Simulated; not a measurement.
System: HgF₂, space group Fm-3m (No. 225).

Structure:
```
CELL_PARAMETERS angstrom
0.00000 2.77000 2.77000
2.77000 0.00000 2.77000
2.77000 2.77000 0.00000
ATOMIC_POSITIONS crystal
Hg 0.00000 0.00000 0.00000
F 0.25000 0.25000 0.25000
F 0.75000 0.75000 0.75000
```

Method: volume and cell lengths of one structure relaxed by several density functionals; plane waves with PAW datasets, Γ-centred k mesh. All runs: no spin polarisation.

| setting | value |
| --- | --- |
| occupations | Gaussian |
| smearing width | 0.02 eV |

The space group named is that of the starting cell.

What does the calculation give for the volume by functional? The cases: PBE+D3(BJ); LDA; PBE.

LDA gives 13.52 Å³/atom, PBE+D3(BJ) 14.69 Å³/atom and PBE 14.98 Å³/atom.

```tsv
functional	volume (Å³/atom)	gap on the k mesh (eV)
PBE+D3(BJ)	14.69	0.936
LDA	13.52	0.694
PBE	14.98	0.934
```

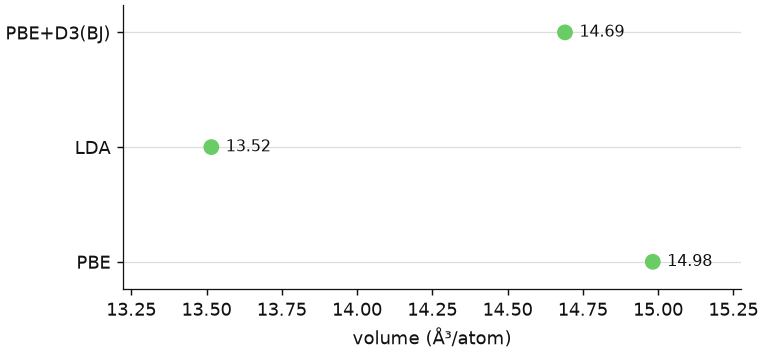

Keep in mind: a crossing between the sampled k points may be missed.

Wall time of the runs with 3 atoms in the input, where recorded: PBE cell relaxation, 16 s; PBE+D3(BJ) cell relaxation, 17 s; LDA cell relaxation, 17 s. They ran on one thread of Arm Neoverse N1. The times give a sense of scale, and aren't a controlled comparison. The hosts were shared, and the program was a development build.
